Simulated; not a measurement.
**Run report: C, geometry relaxation**

- system: C (slab, 6 atoms in the cell)
- method: DFT PBE+D3(BJ), scalar-relativistic, plane waves, PAW, no spin polarisation

The structure derives from an entry of the Crystallography Open Database. It belongs to a series of runs on one base structure; here: (0 0 1) slab, atoms relaxed.

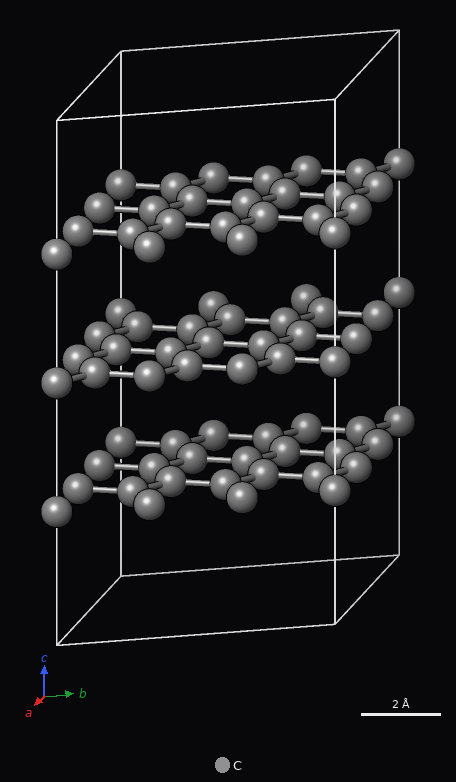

The structure as given in the input (ball-and-stick view of the 3 × 3 repeat of the cell, with the vacuum cut short, seen slightly off an axis).

## The input
```yaml
crystal:
  lattice:
    - [2.4649796689, 0.0, 0.0]
    - [-1.2324898345, 2.1347350131, 0.0]
    - [0.0, 0.0, 21.7384333923]
  atoms:
    - { symbol: C, position: [0.0, 0.0, 0.3450110732] }
    - { symbol: C, position: [0.3333333333, 0.6666666667, 0.3450110624] }
    - { symbol: C, position: [0.0, 0.0, 0.5000000054] }
    - { symbol: C, position: [0.6666666667, 0.3333333333, 0.4999999946] }
    - { symbol: C, position: [0.0, 0.0, 0.6549889376] }
    - { symbol: C, position: [0.3333333333, 0.6666666667, 0.6549889268] }
basis:
  ecutwfc: 420
kpoints:
  mp_grid: { grid: [15, 15, 1] }
hamiltonian:
  xc: pbe
  dispersion: d3bj
scf:
  occupations: { method: gaussian, width: 0.1 }
output:
  forces: true
  eigenvalues: true
  write_density: true
  write_potential: true
  elf: true
  volumetric_format: npy
relax:
  adjacent_minimum: "off"
  f_tol: 0.02
  max_steps: 60
efield:
  axis: 3
  dipole_correction: true
  ramp_width: 0.04
```

Launched with:
```bash
dft run input.yaml --threads 1 --pin off --max-ram 2560MiB --backend cpu --events-out ev --progress --plain --runs-dir out
```

## Output
```
Engine: dft, x86_64-unknown-linux-gnu
Pseudopotentials: kind: paw
Pseudopotential: C, paw, valence charge 4, recommended cutoff 420 eV (normal), C.paw
Functional definition: PBE
  parameter kappa = 0.804
  parameter beta = 0.06672455060314922
  exchange = pbe_x(kappa = kappa, mu = beta*pi^2/3)
  correlation = pbe_c(beta = beta)
Crystal: 6 atoms, lattice volume = 114.389 Å³
Basis set: ecut = 420 eV, 2155 PW (Γ), exchange–correlation on 36×36×300 points (8 copies of the dense FFT grid, shifted against one another)
Bands: 18, of which v1, the nominal top of the filled ones, is band 12 counted from 1 (11 counted from 0)
Symmetry: 6 space group operations
k-points: 27 of 225 (time reversal used)
Non-local potential: C, projectors of the file, l = 0: 2, l = 1: 2, l = 2: 1
PAW form: soft (Blöchl's): semilocal exchange-correlation on the pseudo side does not see the compensation charge
PAW one-centre angular grid: C, 110 points (default); XC on 64 Gauss nodes
Initial density: superposition of atomic densities (neutral atoms: chi_scale 0, normalization atom), corrected by the library's trained network
Initial wavefunctions: pseudopotential atomic-orbital guess
Functional: x = pbe(κ = 0.804, μ = 0.2195149727645171), c = pbe(β = 0.06672455060314922)
SCF iter   1: F=—  HF=-1506.385386 eV  |F-HF|=—  |Δ(HF+E_count)|=         —  Δρ=2.20e-3  dr2=6.39e-3  ethr=1.77e-3  p=-0.000 e·Å  D=-3.45e-9 V/Å  ΔV_dip=0.00 eV  dr2_dipole=2.02e-8  V_vac-E_F(+/−)=4.53/4.53 eV  ⟨swp⟩=6.9  Hψ=2871  notcnv=0
efield: sawtooth ramp at fractional position 0.9800 (placed from the atoms, in the widest stretch of the axis that holds none; the zero of the levels goes with the place), width 0.0400; the density the first Hamiltonian is built on has a dipole p = -0.000 e·Å; the dipole correction subtracts the counter field D = -3.45e-9 V/Å, which shifts the + side's vacuum level by +0.00 eV against the − side's; the planar-averaged density in the ramp window peaks in size at 6.0e-5 e/Å³
preconditioner: auto → LDOS  [metal: Δε(μ)=0.033 eV  Ē_g=15.147 eV  σ=0.100 eV  W_gap=0.18  n_scr=14 (ndim 8)  ℏωp=17.0 eV  f_vac=0.529  D(μ)=0.39/eV (n_scr^D=4)  β→1.0]
SCF iter   2: F=—  HF=-1506.386756 eV  |F-HF|=—  |Δ(HF+E_count)|=   1.37e-3  Δρ=7.00e-4  dr2=1.38e-3  ethr=2.66e-5  p=0.000 e·Å  D=1.18e-5 V/Å  ΔV_dip=-0.00 eV  dr2_dipole=7.52e-9  V_vac-E_F(+/−)=4.21/4.21 eV  ⟨swp⟩=2.1  Hψ=1129  notcnv=0  defer=20
SCF iter   3: F=—  HF=-1506.386415 eV  |F-HF|=—  |Δ(HF+E_count)|=   3.41e-4  Δρ=2.39e-4  dr2=1.93e-4  ethr=5.76e-6  p=0.000 e·Å  D=8.96e-6 V/Å  ΔV_dip=-0.00 eV  dr2_dipole=5.73e-9  V_vac-E_F(+/−)=4.30/4.30 eV  ⟨swp⟩=2.1  Hψ=794  notcnv=0  defer=20
iter 4 did not close the SCF: its close was put off for the readings that it lacked (scf_convergence_deferred on its scf_iter line)
SCF iter   4: F=-1506.386397 eV  HF=-1506.386395 eV  |F-HF|=2.28e-6  |Δ(HF+E_count)|=   2.00e-5  Δρ=5.02e-5  dr2=3.16e-6  ethr=8.06e-7  p=0.000 e·Å  D=4.25e-6 V/Å  ΔV_dip=-0.00 eV  dr2_dipole=9.27e-10  V_vac-E_F(+/−)=4.28/4.28 eV  ⟨swp⟩=2.0  Hψ=680  notcnv=0  defer=19
iter 5 did not close the SCF: its close was put off for the readings that it lacked (scf_convergence_deferred on its scf_iter line)
SCF iter   5: F=-1506.386399 eV  HF=-1506.386399 eV  |F-HF|=3.23e-9  |Δ(HF+E_count)|=   3.81e-6  Δρ=1.19e-5  dr2=1.32e-7  ethr=1.32e-8  p=0.000 e·Å  D=2.65e-7 V/Å  ΔV_dip=-0.00 eV  dr2_dipole=1.78e-11  V_vac-E_F(+/−)=4.28/4.28 eV  ⟨swp⟩=2.1  Hψ=757  notcnv=0  defer=19
iter 6 did not close the SCF: its close was put off until two iterations running show no level that it waits for move by more than its bar (scf_convergence_deferred on its scf_iter line)
SCF iter   6: F=-1506.386399 eV  HF=-1506.386399 eV  |F-HF|=2.03e-8  |Δ(HF+E_count)|=   3.34e-8  Δρ=4.83e-6  dr2=2.36e-8  ethr=5.49e-10  p=0.000 e·Å  D=1.77e-7 V/Å  ΔV_dip=-0.00 eV  dr2_dipole=2.36e-12  V_vac-E_F(+/−)=4.28/4.28 eV  ⟨swp⟩=15.0  Hψ=4188  notcnv=0
iter 7 did not close the SCF: its close was put off until two iterations running show no level that it waits for move by more than its bar (scf_convergence_deferred on its scf_iter line)
SCF iter   7: F=-1506.386399 eV  HF=-1506.386399 eV  |F-HF|=3.09e-9  |Δ(HF+E_count)|=   2.79e-8  Δρ=1.33e-6  dr2=1.58e-9  ethr=9.83e-11  p=0.000 e·Å  D=8.81e-8 V/Å  ΔV_dip=-0.00 eV  dr2_dipole=4.98e-13  V_vac-E_F(+/−)=4.28/4.28 eV  ⟨swp⟩=8.8  Hψ=3346  notcnv=0
iter 8 did not close the SCF: its close was put off until two iterations running show no level that it waits for move by more than its bar (scf_convergence_deferred on its scf_iter line)
SCF iter   8: F=-1506.386399 eV  HF=-1506.386399 eV  |F-HF|=1.31e-10  |Δ(HF+E_count)|=   3.62e-9  Δρ=4.04e-7  dr2=1.31e-10  ethr=6.58e-12  p=0.000 e·Å  D=1.87e-8 V/Å  ΔV_dip=-0.00 eV  dr2_dipole=5.55e-14  V_vac-E_F(+/−)=4.28/4.28 eV  ⟨swp⟩=7.0  Hψ=3000  notcnv=0
SCF iter   9: F=-1506.386399 eV  HF=-1506.386399 eV  |F-HF|=1.48e-11  |Δ(HF+E_count)|=  1.86e-10  Δρ=3.40e-8  dr2=8.80e-13  ethr=1.00e-12  p=-0.000 e·Å  D=-1.11e-9 V/Å  ΔV_dip=0.00 eV  dr2_dipole=3.14e-18  V_vac-E_F(+/−)=4.28/4.28 eV  ⟨swp⟩=5.4  Hψ=2564  notcnv=0
SCF 1 converged in 9 iterations: F = -1506.386399 eV  dr2 = 8.80e-13
  greatest PAW one-centre occupation: 0.673 electrons in one spin orbital (limit 2), on the C atom at site 2 (counted from 0), in its partial waves of l = 0
relax step   1: F+E_penalty+E_count = -1506.38639860 eV  Δ(F+E_penalty+E_count) = +0.000e0 eV  max|allowed force component| = 1.125e-2 eV/Å  Δτ_max = 0.0000 Å  (9 SCF iters, dr2 threshold 1.00e-5 eV, accepted)
Initial density: handed on by an earlier stage of this run
Initial wavefunctions: those handed on with the density
iter 1 solved again at ethr=1.00e-12 eV; its pass at ethr=3.10e-3 eV (dr2=1.35e-10 eV) is discarded
SCF iter   1: F=—  HF=-1506.386369 eV  |F-HF|=—  |Δ(HF+E_count)|=         —  Δρ=7.18e-7  dr2=1.26e-10  ethr=1.00e-12  p=-0.000 e·Å  D=-1.11e-9 V/Å  ΔV_dip=0.00 eV  dr2_dipole=3.45e-18  V_vac-E_F(+/−)=4.28/4.28 eV  ⟨swp⟩=2.4  Hψ=1943  notcnv=0
efield: sawtooth ramp at fractional position 0.9800 (handed on by an earlier solve), width 0.0400; the density the first Hamiltonian is built on has a dipole p = -0.000 e·Å; the dipole correction subtracts the counter field D = -1.11e-9 V/Å, which shifts the + side's vacuum level by +0.00 eV against the − side's; the planar-averaged density in the ramp window peaks in size at 8.5e-8 e/Å³
preconditioner: auto → LDOS  [metal: Δε(μ)=0.006 eV  Ē_g=15.113 eV  σ=0.100 eV  W_gap=0.04  n_scr=14 (ndim 8)  ℏωp=17.0 eV  f_vac=0.529  D(μ)=0.40/eV (n_scr^D=4)  β→1.0]
SCF iter   2: F=-1506.386399 eV  HF=-1506.386399 eV  |F-HF|=1.55e-9  |Δ(HF+E_count)|=   2.98e-5  Δρ=6.96e-7  dr2=1.45e-10  ethr=1.00e-12  p=0.000 e·Å  D=3.54e-9 V/Å  ΔV_dip=-0.00 eV  dr2_dipole=2.24e-18  V_vac-E_F(+/−)=4.28/4.28 eV  ⟨swp⟩=10.0  Hψ=3249  notcnv=0
SCF 2 converged in 2 iterations: F = -1506.386399 eV  dr2 = 1.45e-10
relax step   2: F+E_penalty+E_count = -1506.38639860 eV  Δ(F+E_penalty+E_count) = +1.214e-10 eV  max|allowed force component| = 1.125e-2 eV/Å  Δτ_max = 0.0000 Å  (2 SCF iters, accepted)
```

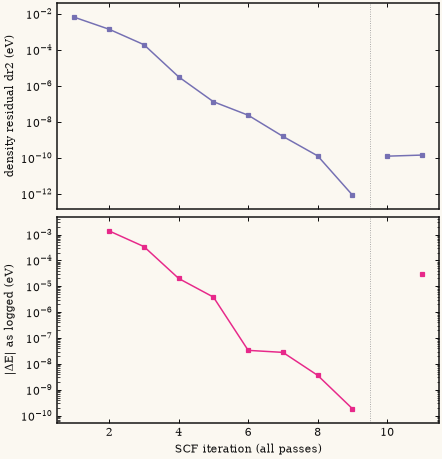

Convergence of the self-consistent field: density residual dr2 and size of the energy change against the SCF iteration. The dotted lines part the SCF passes of the relaxation: geometry steps, rejected trials and re-solves on a re-selected basis. The passes take 9 and 2 iterations.

```
WARN: The output density's exchange-correlation potential varies sharply where the density is thin. Do not read a vacuum level from v_tot or v_xc, or from such a field of the output density. On a cell that repeats whose density bears no net charge and no dipole along the vacuum's axis use v_es (v_loc + v_h of the components); under efield.dipole_correction with no amplitude use v_es + v_field, which holds any external_charges[].barrier, or the levels of the report's work_function block, which leave it out; under a non-zero efield.amplitude the vacuum is tilted and has no level; on a cell that repeats and bears such a dipole with no correction it is tilted too, and efield.dipole_correction with no amplitude gives each side of its ramp a level where efield: is served; in a cell that repeats whose density bears a net charge (total_charge, or a fill off its count) it is curved and has none; of a slab under crystal.periodic whose density bears no net charge use v_es, which has a level on each side, short of where the two are joined; of another it falls or rises all the way out and has none; of a slab beside external_charges read slab_vacuum_level instead, which it has where they leave it neutral. The grid or the basis barely resolves most such structure, and the values can differ between equally converged runs; as a rule a tighter scf.convergence.dr2_threshold does not remove it. Where the density itself ripples (under the LDA too) a higher basis.ecutwfc lessens it. The files hold the spikes' plane waves up to the density's cutoff. Files: v_tot_of_output_density and the like, and their columns of v_z.tsv (output.write_potential); v_xc_of_output_density and the like, and their columns of v_comp_z.tsv (output.write_potential_components). Measured: with its Gaussian average of σ = 0.25 Å subtracted twice, the exchange-correlation potential is over 0.1 eV at 7 of the grid points where the equally averaged density (valence and model cores) is under 1e-3 e/Å³, and 0.273 eV at the most among them, at an averaged density of 5.0e-8 e/Å³. The input density's (outcome.potential() and, of a run that writes arrays, v_tot and v_xc) is over 0.1 eV, so measured, at 3 points of its own thin density, 0.188 eV at the most. See output.write_potential in the manual, Limitations
SCF converged after 2 iterations
Free energy (F): -1506.386399 eV
Harris-Foulkes:  -1506.386399 eV  (|F-HF|=1.55e-9)
Internal energy: -1506.384404 eV  (E = F + TS)
E sigma→0 (E₀):  -1506.385401 eV
Entropy (-TS):   -0.001995 eV (-0.332 meV/atom)
Fermi energy:    0.939671 eV
Dipole field:    D = 0.000000 V/Å  (p = 0.000000 e·Å, saw-weighted, corrected)
Work function:   Φ+ = 4.2794 eV   Φ− = 4.2794 eV
Levels:          The Fermi level and band energies are counted from a zero that moves with the ramp; work functions are not
--- Per-component energies (eV) ---
  E_band       = -196.655257
  E_kinetic    = 545.488555
  E_local      = -12042.383080  (includes V_loc(G=0)·N_el)
  E_nonlocal   = 163.819741
  E_hartree    = 5766.922224
  E_xc         = -288.017253
  E_vxc        = -356.597615  (∫ρ·V_xc dr)
  E_paw        = -596.069243  (= ΣΔE_a)
  E_vpaw       = -40.827508  (= ΣTr[D̂ρ^β])
  E_aug_tail   = 0.000045  (compensation charges beyond the density's cutoff)
  E_efield     = 0.000000  (sawtooth field / dipole correction)
  E_vefield    = 0.000000  (∫n·V_field dr)
  E_ewald      = 4944.641688
  E_disp       = -0.787082  (pairwise vdW)
  E_smearing   = -0.001995  (= −TS)
  E_closure    = 0.000000  (closes the sum)
  Σ components = -1506.386399   (vs F -1506.386399, Δ=0.00e0)
--- Forces (eV/Å), atoms counted from 1 ---
  atom   1  C     -0.00000000    -0.00000000     0.00506737
  atom   2  C     -0.00000000     0.00000000    -0.01123973
  atom   3  C     -0.00000000     0.00000000    -0.00000392
  atom   4  C      0.00000000    -0.00000000     0.00000394
  atom   5  C     -0.00000000    -0.00000000    -0.00507522
  atom   6  C      0.00000000     0.00000000     0.01124762
  max |Σ_I F_I| component: 6.36e-8 eV/Å
--- Band table (eV; the first three rows and the last of 27) ---
  k-point 0: bands = ["-18.6747", "-18.5759", "-18.4690", "-7.3199", "-6.6846", "-5.9693", "-2.0885", "-2.0885", "-2.0858", "-2.0858", "-2.0730", "-2.0730", "4.4244", "4.6459", "5.5791", "6.6917", "6.9064", "9.0351"]
  k-point 1: bands = ["-18.5690", "-18.4709", "-18.3647", "-7.1918", "-6.5590", "-5.8470", "-2.5169", "-2.5108", "-2.4951", "-2.3131", "-2.3083", "-2.2936", "4.5659", "4.7882", "5.7212", "6.8228", "7.0473", "9.1589"]
  k-point 2: bands = ["-18.2527", "-18.1565", "-18.0523", "-6.8095", "-6.1842", "-5.4822", "-3.6528", "-3.6398", "-3.6172", "-2.8808", "-2.8728", "-2.8548", "4.9900", "5.2145", "6.1474", "7.2156", "7.4692", "9.2916"]
  k-point 26: bands = ["-11.7129", "-11.6515", "-11.6493", "-11.6483", "-11.6409", "-11.5832", "-9.6185", "-9.6161", "-9.6094", "0.4924", "0.9309", "0.9352", "0.9416", "0.9510", "1.4210", "11.3108", "11.4851", "11.7908"]
--- Relaxed structure (2 steps of the walk, 2 accepted, 0 SCFs on fresh bases) ---
  F+E_penalty+E_count = -1506.38639860 eV   max|allowed force component| = 1.125e-2 eV/Å
  atoms:
    - { symbol: C, position: [-1.233581138454445e-17, -1.8503717079240055e-17, 0.3450110732] }
    - { symbol: C, position: [0.33333333333333337, 0.6666666666666666, 0.34501106240000007] }
    - { symbol: C, position: [-1.233581138454445e-17, -1.8503717079240055e-17, 0.5000000054] }
    - { symbol: C, position: [0.6666666666666667, 0.33333333333333337, 0.49999999460000005] }
    - { symbol: C, position: [-1.233581138454445e-17, -1.8503717079240055e-17, 0.6549889376] }
    - { symbol: C, position: [0.33333333333333337, 0.6666666666666666, 0.6549889268] }
```

## Trajectory as extended XYZ (Å, eV, eV/Å), 2 frames, from step=1 to step=2
```
6
Lattice="2.4650 0.0000 0.0000 -1.2325 2.1347 0.0000 0.0000 0.0000 21.7384" Properties=species:S:1:pos:R:3:forces:R:3 step=1 energy=-1506.38640
C     0.0000    0.0000    7.5000    0.0000   0.0000   0.0051
C     0.0000    1.4232    7.5000    0.0000   0.0000  -0.0112
C     0.0000    0.0000   10.8692    0.0000   0.0000   0.0000
C     1.2325    0.7116   10.8692    0.0000   0.0000   0.0000
C     0.0000    0.0000   14.2384    0.0000   0.0000  -0.0051
C     0.0000    1.4232   14.2384    0.0000   0.0000   0.0112
6
Lattice="2.4650 0.0000 0.0000 -1.2325 2.1347 0.0000 0.0000 0.0000 21.7384" Properties=species:S:1:pos:R:3:forces:R:3 step=2 energy=-1506.38640
C     0.0000    0.0000    7.5000    0.0000   0.0000   0.0051
C     0.0000    1.4232    7.5000    0.0000   0.0000  -0.0112
C     0.0000    0.0000   10.8692    0.0000   0.0000   0.0000
C     1.2325    0.7116   10.8692    0.0000   0.0000   0.0000
C     0.0000    0.0000   14.2384    0.0000   0.0000  -0.0051
C     0.0000    1.4232   14.2384    0.0000   0.0000   0.0112
```

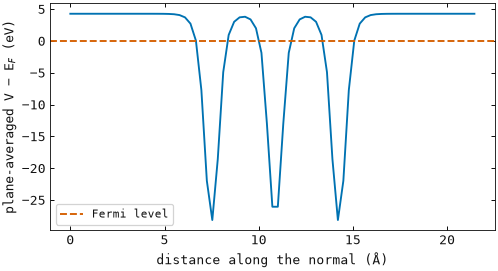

Plane average of the electrostatic potential energy of an electron across the cell, from the Fermi level. The vacuum level lies 4.28 eV above the Fermi level.

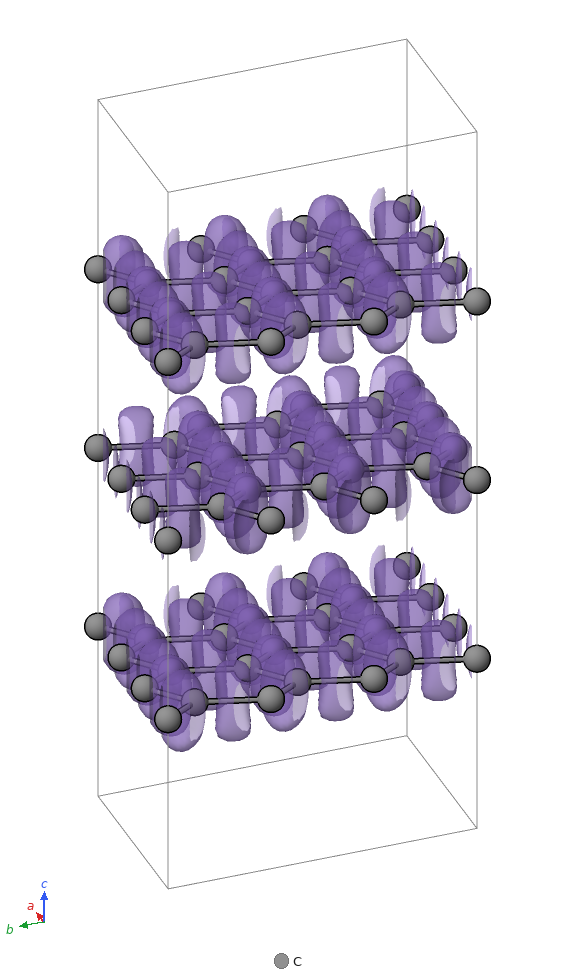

Isosurface of the electron localisation function at 0.75 (purple), seen at an oblique angle. Core shells and regions of very low density are left out. Sticks mark near contacts. Counts are for one cell; the picture repeats the cell along the surface.  Values along some short contacts: C–C (1.42 Å): the ELF peaks at about 0.95 between the atoms, as expected for localised, shared-pair bonding. The plotted fields are those of the smooth pseudo-waves, so they aren't physical inside the PAW spheres.

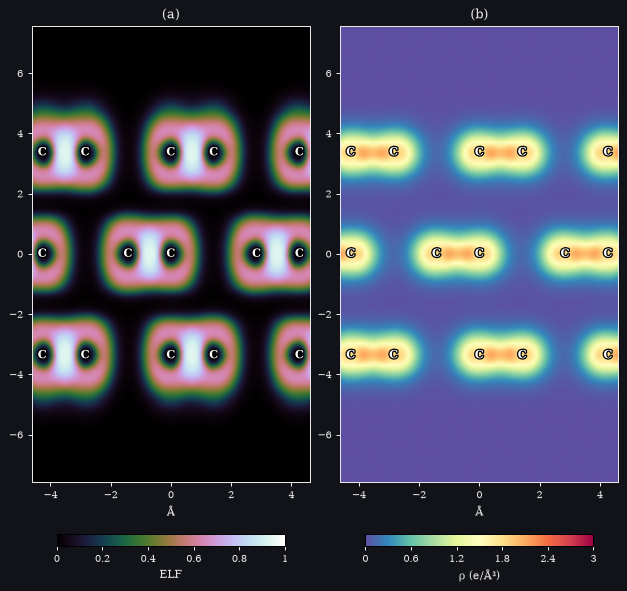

(a) electron localisation function; (b) valence charge density (pseudo) on the (110) plane of the calculation cell, a cut from vacuum to vacuum. The plane passes through C nuclei. C–C (1.42 Å): the density is about 2 e/Å³ at the midpoint; the ELF peaks at about 0.95 between the atoms, which marks a covalent bond. The density dies away to nearly zero in the vacuum.

## Results in brief

| quantity | value |
| --- | --- |
| outcome | converged |
| electrons treated | 24 |
| free energy | −1506.3864 eV |
| vacuum level above the Fermi level, top face | 4.28 eV |
| vacuum level above the Fermi level, bottom face | 4.28 eV |
| Fermi energy | 0.940 eV |
| gap on the k-point mesh | 0.006 eV |
| final volume | 114.39 Å³ |
| work function (upper face) | 4.28 eV |
| largest force (length of the vector) at the end | 0.011 eV/Å |
| hardware | 1 thread of Intel Xeon @ 2.50GHz (Skylake/Cascade Lake), 189 GiB of memory available, shared host |
| wall time | 47 s (CPU time 31 s; the host was busy) |
| peak memory | 0.36 GiB |

## Remarks

The program warns: the exchange-correlation potential is rough where the density is thin.
